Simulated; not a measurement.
# Co₃Si: 5 runs along one coordinate

System: Co₃Si (8 atoms in the cell).
Method: DFT PBEsol, scalar-relativistic, plane waves, PAW, no spin polarisation.

The 5 runs differ only in the geometry, by a shift of atoms along one path in a fixed cell. The shift s is measured from run 3: Si7 moves along the Cartesian direction (0.00, 0.59, −0.81). The structure derives from a Materials Project entry.

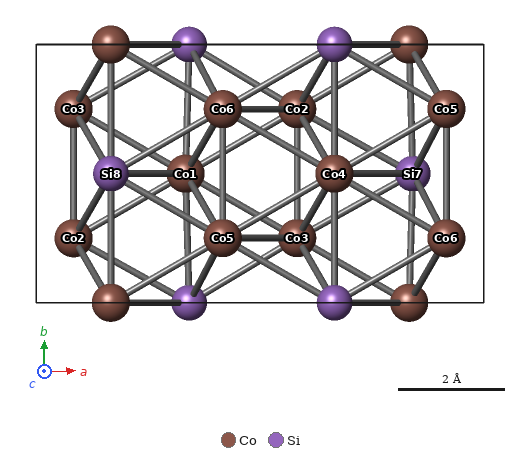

Figure 1. The structure of run 3 (ball-and-stick view of the cell 2 times as large as that of the calculation, set on its symmetry axes, along the c axis; atoms are numbered from 1 in the order of the input). An atom can appear more than once, as a periodic image.

### Input of run 3
```yaml
crystal:
  lattice:
    - [4.8891302239, 0.0, 0.0]
    - [-2.4445651119, 4.2341109763, 0.0]
    - [0.0, 0.0, 3.9040737741]
  atoms:
    - { symbol: Co, position: [0.1664189026, 0.3328378052, 0.75] }
    - { symbol: Co, position: [0.6671621948, 0.8335810974, 0.75] }
    - { symbol: Co, position: [0.1664189026, 0.8335810974, 0.75] }
    - { symbol: Co, position: [0.8335810974, 0.6671621948, 0.25] }
    - { symbol: Co, position: [0.3328378052, 0.1664189026, 0.25] }
    - { symbol: Co, position: [0.8335810974, 0.1664189026, 0.25] }
    - { symbol: Si, position: [0.6583557471, 0.3167114943, 0.7748957489] }
    - { symbol: Si, position: [0.3333333333, 0.6666666667, 0.25] }
basis:
  ecutwfc: 420
kpoints:
  mp_grid: { grid: [12, 12, 10] }
hamiltonian:
  xc: pbesol
scf:
  occupations: { method: gaussian, width: 0.15 }
output:
  forces: true
  stress: true
  eigenvalues: true
```

Command:
```bash
dft run input.yaml --threads 2 --pin off --max-ram 5120MiB --backend cpu --events-out ev --progress --plain --runs-dir out
```

Run 2 differs from it as follows:
```diff
-    - { symbol: Si, position: [0.6583557471, 0.3167114943, 0.7748957489] }
+    - { symbol: Si, position: [0.6500448276, 0.3000896552, 0.7997914979] }
```

### Results, with one run withheld

| run | shift s of Si7 (Å) | free energy per atom, from the lowest run given (meV) | pressure (GPa) | force along the path (eV/Å) |
| --- | --- | --- | --- | --- |
| 1 | −0.2400 | 78.69 | 4.68 | 4.196 |
| 2 | −0.1200 | ? | ? | ? |
| 3 | 0.0000 | 0.00 | 0.57 | 1.223 |
| 4 | 0.3600 | 29.20 | 2.13 | −2.691 |
| 5 | 0.4800 | 83.03 | 4.82 | −4.585 |

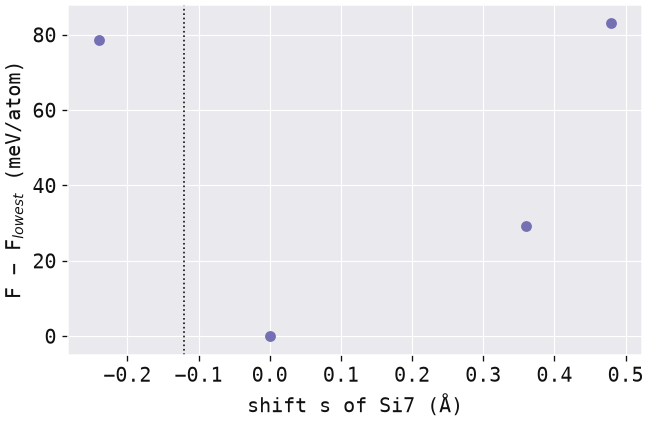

Figure 2. Free energy per atom of the runs given; the dotted line marks run 2.

Estimate the energy of run 2 from the others.

A quadratic polynomial in the coordinate, fitted to the 4 runs given, misses them by at most 1.64 meV per atom. With x = s − 0.1500, it reads F = −9.9217 + 46.272 x + 703.93 x² (meV per atom). At run 2 it gives 28.90 meV per atom, and the run itself gives 28.27. The slope of the fit gives a force −dF/ds of 2.671 eV/Å along the path (summed over the atoms that move), and the printed forces give 2.579 eV/Å. The fit has its minimum at s = 0.1171 Å.

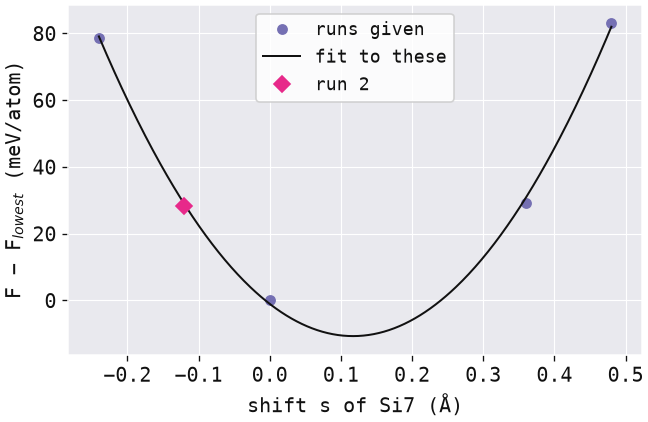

Figure 3. The fit and the withheld run.

### Output, shortened to warnings, some set-up lines, iterations and results (run 2)
```
Basis set: ecut = 420 eV, 1603 PW (Γ), exchange–correlation on 72×72×54 points (8 copies of the dense FFT grid, shifted against one another)
Symmetry: 2 space group operations
k-points: 398 of 1440 (time reversal used)
Initial density: superposition of atomic densities (neutral atoms: chi_scale 0, normalization atom), corrected by the library's trained network
[...]
SCF iter   1: F=—  HF=-31803.554745 eV  |F-HF|=—  |Δ(HF+E_count)|=         —  Δρ=2.81e-2  dr2=3.33e-1  ethr=1.77e-3  ⟨swp⟩=5.1  Hψ=92246  notcnv=0
SCF iter   2: F=—  HF=-31803.496866 eV  |F-HF|=—  |Δ(HF+E_count)|=   5.79e-2  Δρ=6.63e-3  dr2=2.04e-2  ethr=3.03e-4  ⟨swp⟩=2.0  Hψ=40447  notcnv=0  defer=1141
SCF iter   3: F=—  HF=-31803.492982 eV  |F-HF|=—  |Δ(HF+E_count)|=   3.88e-3  Δρ=2.02e-3  dr2=2.11e-3  ethr=1.85e-5  ⟨swp⟩=2.2  Hψ=37860  notcnv=0  defer=1141
SCF iter   4: F=—  HF=-31803.492384 eV  |F-HF|=—  |Δ(HF+E_count)|=   5.98e-4  Δρ=4.81e-4  dr2=1.05e-4  ethr=1.92e-6  ⟨swp⟩=2.0  Hψ=36219  notcnv=0  defer=1141
SCF iter   5: F=—  HF=-31803.492418 eV  |F-HF|=—  |Δ(HF+E_count)|=   3.38e-5  Δρ=1.61e-4  dr2=1.56e-5  ethr=9.57e-8  ⟨swp⟩=2.0  Hψ=47085  notcnv=0  defer=1141
SCF iter   6: F=—  HF=-31803.492383 eV  |F-HF|=—  |Δ(HF+E_count)|=   3.44e-5  Δρ=4.19e-5  dr2=1.04e-6  ethr=1.42e-8  ⟨swp⟩=2.0  Hψ=35432  notcnv=0  defer=1141
SCF iter   7: F=—  HF=-31803.492383 eV  |F-HF|=—  |Δ(HF+E_count)|=   6.92e-8  Δρ=1.62e-5  dr2=1.06e-7  ethr=9.09e-11  ⟨swp⟩=8.5  Hψ=110285  notcnv=0
SCF iter   8: F=-31803.492383 eV  HF=-31803.492383 eV  |F-HF|=1.21e-8  |Δ(HF+E_count)|=   3.05e-8  Δρ=6.06e-6  dr2=1.68e-8  ethr=9.09e-11  ⟨swp⟩=4.1  Hψ=90551  notcnv=0
SCF 1 converged in 8 iterations: F = -31803.492383 eV  dr2 = 1.68e-8
SCF converged after 8 iterations
Free energy (F): -31803.492383 eV
Harris-Foulkes:  -31803.492383 eV  (|F-HF|=1.21e-8)
Internal energy: -31803.398766 eV  (E = F + TS)
E sigma→0 (E₀):  -31803.445575 eV
Entropy (-TS):   -0.093618 eV (-11.702 meV/atom)
Fermi energy:    18.964954 eV
--- Per-component energies (eV) ---
  E_band       = -1322.940679
  E_kinetic    = 2839.724152
  E_local      = -18840.227967  (includes V_loc(G=0)·N_el)
  E_nonlocal   = 2787.604471
  E_hartree    = 8083.729881
  E_xc         = -1068.819228
  E_vxc        = -1338.076158  (∫ρ·V_xc dr)
  E_paw        = -9898.785307  (= ΣΔE_a)
  E_vpaw       = -2939.407534  (= ΣTr[D̂ρ^β])
  E_aug_tail   = 0.000347  (compensation charges beyond the density's cutoff)
  E_ewald      = -15707.818752
  E_core_change = 1.193637  (= ΣΔE_core)
  E_smearing   = -0.093618  (= −TS)
  E_closure    = -0.000000  (closes the sum)
  Σ components = -31803.492383   (vs F -31803.492383, Δ=0.00e0)
--- Forces (eV/Å), atoms counted from 1 ---
  atom   1  Co     0.00000000     0.08193880     0.06877163
  atom   2  Co     0.28045539    -0.42082745     0.02101195
  atom   3  Co    -0.28045539    -0.42082745     0.02101195
  atom   4  Co    -0.00000000    -0.15368037     0.38516022
  atom   5  Co    -0.43259969    -0.14192917     0.89096333
  atom   6  Co     0.43259969    -0.14192917     0.89096333
  atom   7  Si     0.00000000     1.27308586    -2.26283073
  atom   8  Si    -0.00000000    -0.07584718    -0.01504784
  max |Σ_I F_I| component: 1.61e-5 eV/Å
--- Stress (GPa, compression-positive) ---
        1.830027      -0.000000      -0.000000
       -0.000000       1.433477      -0.534637
       -0.000000      -0.534637       3.015207
  P = ⅓ Tr σ = 2.0929 GPa (20.929 kbar)
```

Notes: The run has no spin polarisation, so a magnetic state may lie lower.

Cost: 5 timed runs behind this (PBEsol single point; inputs of 8 atoms) took 30 to 36 s of wall time each (median 33 s), on 2 threads of AMD EPYC 9R45 (Zen 5). The hosts were shared, so the times are rough. The program was a development build.
